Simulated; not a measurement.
Run report: AlNi3, single-point calculation (part 3 of 3)

Continued. System: AlNi3 (Fm-3m, 4 atoms in the cell). Method: DFT r2SCAN, scalar-relativistic, plane waves, PAW, spin-polarised; cutoff 500 eV, 14×14×14 k-mesh, Gaussian smearing of 0.1 eV, collinear spins. The structure derives from a Materials Project entry.

Geometry of the input (Å; fractional positions):
```
0.0000  2.8019  2.8019
2.8019  0.0000  2.8019
2.8019  2.8019  0.0000
Al 0.5000  0.5000  0.5000
Ni 0.2500  0.2500  0.2500
Ni 0.0000  0.0000  0.0000
Ni 0.7500  0.7500  0.7500
```

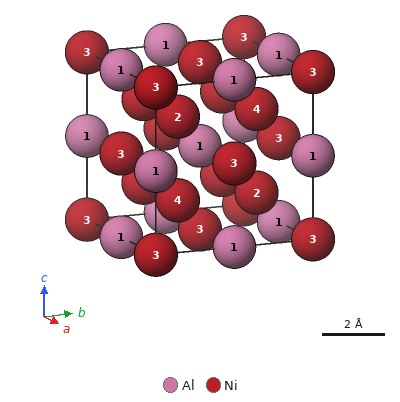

Figure 1. The input geometry (spheres-only view of the cell 4 times as large as that of the calculation, set on its symmetry axes, seen slightly off an axis; atoms are numbered from 1 in the order of the input). An atom can appear more than once, as a periodic image.

Output, continued
```
SCF iter  42: F=-18077.691660 eV  HF=-18077.691660 eV  |F-HF|=2.22e-7  |Δ(HF+E_count)|=   3.27e-8  Δρ=7.53e-6 (↑7.53e-6 ↓5.72e-6)  dr2=1.28e-8  dr2_τ=4.46e-11  dr2_m=1.50e-8  M=0.003 μB ∫|m|=0.008 μB  β_m=1.20  ethr=5.33e-12  ⟨swp⟩=4.1  Hψ=23832  notcnv=0  κ⁻¹=4.0e-7(r=8)
iter 43 did not close the SCF: its close was put off for a magnetic moment that had not settled (scf_convergence_deferred on its scf_iter line)
SCF iter  43: F=-18077.691661 eV  HF=-18077.691661 eV  |F-HF|=8.45e-9  |Δ(HF+E_count)|=   9.34e-7  Δρ=5.53e-6 (↑5.53e-6 ↓4.92e-6)  dr2=3.59e-8  dr2_τ=3.35e-11  dr2_m=1.20e-9  M=0.001 μB ∫|m|=0.001 μB  β_m=1.20  ethr=5.33e-12  ⟨swp⟩=5.3  Hψ=31668  notcnv=0  κ⁻¹=7.4e-7(r=8)
iter 44 did not close the SCF: its close was put off for a magnetic moment that had not settled (scf_convergence_deferred on its scf_iter line)
SCF iter  44: F=-18077.691661 eV  HF=-18077.691661 eV  |F-HF|=5.69e-9  |Δ(HF+E_count)|=   2.77e-8  Δρ=2.92e-6 (↑2.92e-6 ↓2.71e-6)  dr2=8.77e-9  dr2_τ=2.06e-11  dr2_m=1.52e-10  M=0.000 μB ∫|m|=0.000 μB  β_m=1.20  ethr=5.33e-12  ⟨swp⟩=2.0  Hψ=27585  notcnv=0  κ⁻¹=4.9e-6(r=8)
iter 45 did not close the SCF: its close was put off for a magnetic moment that had not settled (scf_convergence_deferred on its scf_iter line)
SCF iter  45: F=-18077.691661 eV  HF=-18077.691661 eV  |F-HF|=3.12e-9  |Δ(HF+E_count)|=  7.53e-10  Δρ=2.10e-6 (↑2.10e-6 ↓9.71e-7)  dr2=1.30e-9  dr2_τ=9.83e-12  dr2_m=2.73e-10  M=0.000 μB ∫|m|=0.001 μB  β_m=1.20  ethr=5.33e-12  ⟨swp⟩=2.0  Hψ=27186  notcnv=0  κ⁻¹=3.0e-5(r=8)
SCF iter  46: F=-18077.691661 eV  HF=-18077.691661 eV  |F-HF|=5.86e-10  |Δ(HF+E_count)|=   1.35e-8  Δρ=1.23e-6 (↑7.36e-7 ↓1.23e-6)  dr2=8.30e-10  dr2_τ=2.80e-12  dr2_m=3.63e-11  M=-0.000 μB ∫|m|=0.000 μB  ethr=2.28e-12  ⟨swp⟩=2.0  Hψ=31775  notcnv=0
SCF 2 converged in 46 iterations: F = -18077.691661 eV  dr2 = 8.30e-10
WARN: the starting moments were not kept: the SCF closed with an absolute magnetisation of 8.2e-5 μB, where they sum to 0.13 μB in size (1 site). That is at most 0.1 of that sum. Measured as dr2_m measures the in/out step, that magnetisation stands 9.5e-9 eV from none, at or under the dr2_threshold of 1.0e-7 eV: it is no larger than a step whose dr2_m would equal this threshold. The system may hold no moment; this SCF shows only that its start led to no more than that. To try another start: raise the starting moments (crystal.atoms[].spin, magnetization.per_species, magnetization.initial_magnetization, or on a non-collinear deck that types none of these the spinor_matrix: blocks that start its atoms; where the total moment is fixed, keep their sum and leave initial_magnetization as it is; typed ones take the place of any that the run laid by itself, positive ones on a crystal's lanthanoids without a Hubbard term where scf.initial_density.shell_occupations: [] is typed) or, if the notice of its spin-set hold's release reads "site moments contracting" or "site moments show no strong build", lengthen the hold (scf.mixing.spin_hold: { on: { confirm: 4 } }). Each may lead to a state that holds a moment. A second SCF, from the converged charge density, with the starting moments and any scf.initial_density.shell_occupations laid on it anew, would have followed, and was not run: the deck does not ask for one (magnetization.retry_lost_moments is false, the default). To let it run, set magnetization.retry_lost_moments: true and run the deck again, where that key's refused combinations let it; where memory then withholds it, that run's warning says so.
this state was not tested for a lower state beside it, because the mixer in use, unlike msr1, does not test its closes by its own steps (another_mixer; see scf.mixing.algorithm and scf.lower_state_search)
SCF converged after 29 iterations
Magnetization: -0.0000 μB (28.5000 up, 28.5000 down)
Absolute magnetization: 0.0001 μB (∫|ρ↑−ρ↓|, with the PAW one-centre terms)
Spin contamination: 0.0000 ħ² per cell (⟨S²⟩ above its minimum at these occupations)
Per-site moments (μB) at R_I (Å): [(6.404125415243352e-7, 1.000934071704004), (7.5351164306681935e-6, 1.0009340717040043), (-5.594690061704784e-5, 1.0009340717040043), (7.535116430823345e-6, 1.000934071704004)]
Free energy (F): -18077.691661 eV
Harris-Foulkes:  -18077.691661 eV  (|F-HF|=1.96e-9)
Internal energy: -18077.679028 eV  (E = F + TS)
E sigma→0 (E₀):  -18077.685344 eV
Entropy (-TS):   -0.012633 eV (-3.158 meV/atom)
Fermi energy:    16.250437 eV
--- Per-component energies (eV) ---
  E_band       = -976.492883
  E_kinetic    = 879.618383
  E_local      = -11884.841205  (includes V_loc(G=0)·N_el)
  E_nonlocal   = 1938.344702
  E_hartree    = 5074.691927
  E_xc         = -275.151463
  E_vxc        = -385.744179  (∫ρ·V_xc dr)
  E_paw        = -5414.246652  (= ΣΔE_a)
  E_vpaw       = -1701.160667  (= ΣTr[D̂ρ^β])
  E_aug_tail   = 0.000707  (compensation charges beyond the density's cutoff)
  E_vtau       = 27.909322  (kinetic-family band-sum trace: ∫τ·v_τ [+ j·A + Jᵃ·Aᵃ] dr)
  E_ewald      = -8395.135113
  E_core_change = -0.960314  (= ΣΔE_core)
  E_smearing   = -0.012633  (= −TS)
  E_closure    = -0.000000  (closes the sum)
  Σ components = -18077.691661   (vs F -18077.691661, Δ=0.00e0)
--- Forces (eV/Å), atoms counted from 1 ---
  atom   1  Al    -0.00000000     0.00000000    -0.00000000
  atom   2  Ni    -0.00000000    -0.00000000     0.00000000
  atom   3  Ni    -0.00000000     0.00000000    -0.00000000
  atom   4  Ni     0.00000000    -0.00000000     0.00000000
  max |Σ_I F_I| component: 5.55e-17 eV/Å
--- Stress (GPa, compression-positive) ---
       -0.005186       0.000000      -0.000000
       -0.000000      -0.005186       0.000000
       -0.000000       0.000000      -0.005186
  P = ⅓ Tr σ = -0.0052 GPa (-0.052 kbar)
--- Band table (eV; the first three rows and the last of 208) ---
  k-point 0 ↑: bands = ["-90.4138", "-90.4050", "-90.1513", "-49.3551", "-49.3551", "-49.3551", "-49.3414", "-49.3414", "-49.3414", "-49.0716", "-49.0716", "-49.0716", "5.5269", "12.4756", "12.4756", "12.5923", "12.5923", "12.5923", "13.8199", "13.8199", "13.8199", "15.2864", "15.2864", "15.2864", "15.6596", "15.6596", "15.6830", "15.6830", "21.8727", "21.8727", "21.8727", "22.4135", "22.4135", "22.4135", "24.2260"]
  k-point 1 ↑: bands = ["-90.4136", "-90.4051", "-90.1514", "-49.3568", "-49.3554", "-49.3554", "-49.3413", "-49.3413", "-49.3395", "-49.0719", "-49.0714", "-49.0714", "5.6067", "12.4294", "12.4294", "12.5504", "12.6812", "12.6812", "13.8088", "13.8107", "13.8107", "15.2140", "15.2379", "15.2379", "15.6517", "15.6517", "15.7039", "15.7039", "20.8305", "21.5876", "21.5876", "22.7288", "22.7288", "22.8093", "24.5145"]
  k-point 2 ↑: bands = ["-90.4132", "-90.4053", "-90.1516", "-49.3595", "-49.3560", "-49.3560", "-49.3413", "-49.3413", "-49.3362", "-49.0727", "-49.0708", "-49.0708", "5.8442", "12.3910", "12.3910", "12.4207", "12.8422", "12.8422", "13.7459", "13.7858", "13.7858", "15.0373", "15.1159", "15.1159", "15.6317", "15.6317", "15.7427", "15.7427", "19.4841", "21.2183", "21.2183", "22.7926", "23.0167", "23.0167", "24.8326"]
  k-point 103 ↓: bands = ["-90.4086", "-90.4081", "-90.1534", "-49.3820", "-49.3600", "-49.3597", "-49.3477", "-49.3240", "-49.3234", "-49.0759", "-49.0709", "-49.0631", "9.9156", "10.8290", "11.2889", "11.7924", "13.3412", "13.5858", "13.7360", "13.7559", "14.0749", "14.1927", "14.7122", "14.7748", "15.5138", "15.5987", "15.6697", "15.6874", "16.1262", "16.2205", "16.2566", "23.3868", "23.5700", "25.0536", "25.1199"]
--- Löwdin populations: 4 sites ---
  site symbol       q [e]    m [muB]
     0     Al      3.6846     0.0000
     1     Ni     17.5869     0.0000
     2     Ni     17.6105    -0.0001
     3     Ni     17.5869     0.0000
  spilling = 0.009318 (of n_electrons = 57.000000)
```

File populations.tsv
```
# site	symbol	l	j	q_up	q_dn
# orbitals = lowdin
# n_electrons = 57.000000
# spilling = 0.009318
0	Al	0_3S	-	0.558704	0.558704
0	Al	1_3P	-	1.283581	1.283578
1	Ni	0_3S	-	0.992264	0.992264
1	Ni	0_4S	-	0.314383	0.314381
1	Ni	1_3P	-	2.996596	2.996596
1	Ni	2_3D	-	4.490201	4.490196
2	Ni	0_3S	-	0.995646	0.995646
2	Ni	0_4S	-	0.353033	0.353034
2	Ni	1_3P	-	2.998346	2.998346
2	Ni	2_3D	-	4.458219	4.458272
3	Ni	0_3S	-	0.992264	0.992264
3	Ni	0_4S	-	0.314383	0.314381
3	Ni	1_3P	-	2.996596	2.996596
3	Ni	2_3D	-	4.490201	4.490196
```

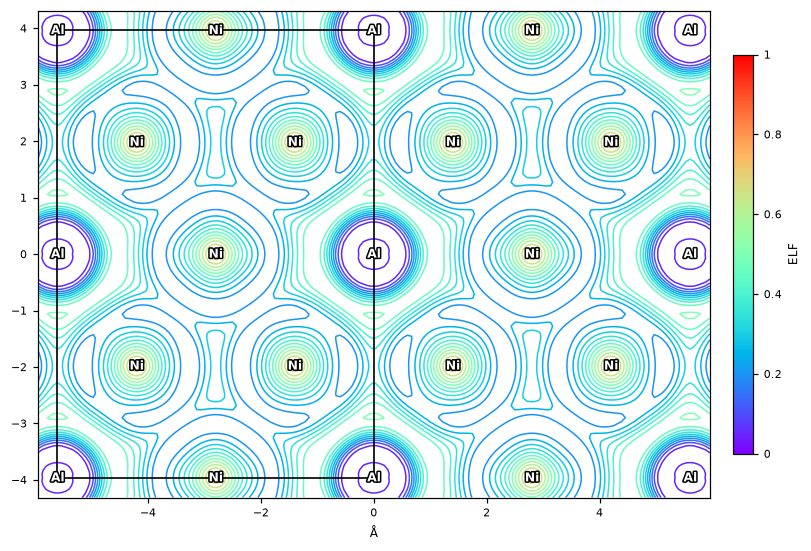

Figure 2. Electron localisation function on the (101) plane of the conventional cell. Ni–Ni (2.43 Å): the ELF is about 0.25 at the midpoint (no shared electron pair). The strong features right at Ni lie inside the PAW spheres (semicore, d or f shells) and say nothing about bonding. The fields are those of the smooth PAW valence density.

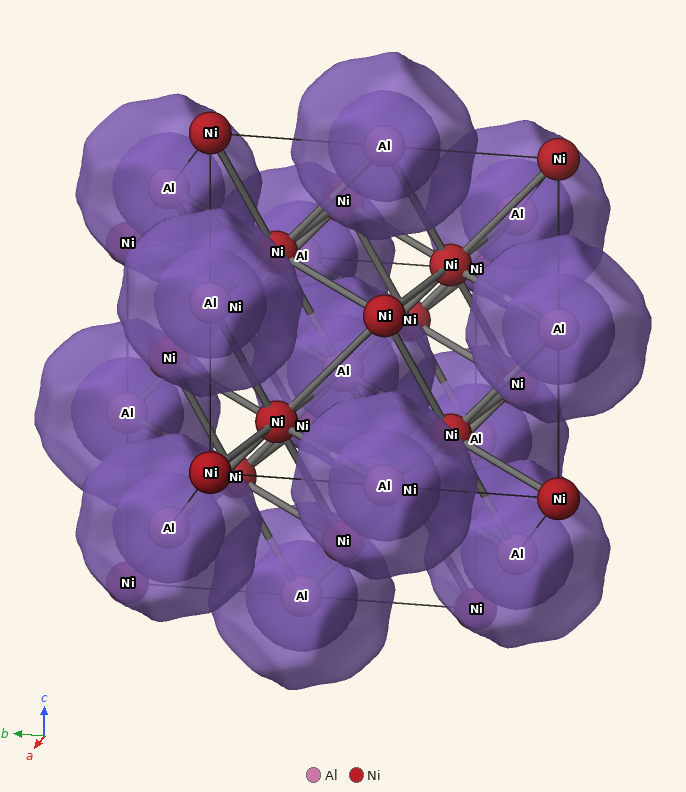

Figure 3. Isosurface of the ELF at 0.4 (purple), seen at an oblique angle. Core shells and regions of very low density are left out. Sticks mark near contacts. The outline is the cell set on symmetry axes. Profiles from the grid: Al–Ni (2.43 Å): the ELF is about 0.40 at the midpoint, which marks nearly free electrons, as in a simple metal. Ni–Ni (2.43 Å): the ELF is about 0.25 at the midpoint; no localised pair between them.

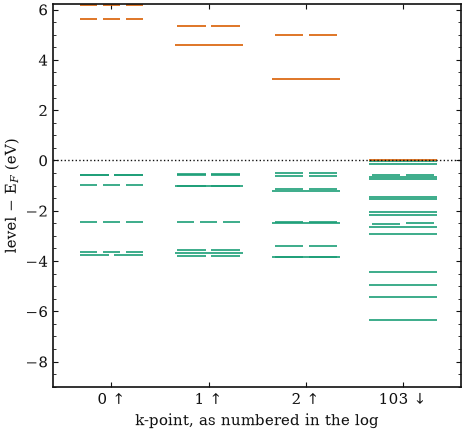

Figure 4. Kohn–Sham levels near the Fermi level (dotted) at the few k-points that the log prints; levels within 0.02 eV of each other stand side by side. The system is metallic on the full mesh.

Results in brief

| quantity | value |
| --- | --- |
| outcome | converged |
| space group (tolerance 0.01 Å) | Fm-3m (225) |
| electrons treated | 57 |
| free energy | −18077.6917 eV |
| Fermi energy | 16.250 eV |
| gap on the k-point mesh | none (metallic) |
| net moment of the cell | 0.00 μB |
| integrated absolute moment | 0.00 μB |
| pressure | −0.01 GPa |
| largest force (length of the vector) | under 0.001 eV/Å |
| wall time | 8.2 min |
| peak memory | 0.74 GiB |

The electronic state found may not be the lowest one. The program warns: starting moments were lost or changed; no lower state was ruled out.
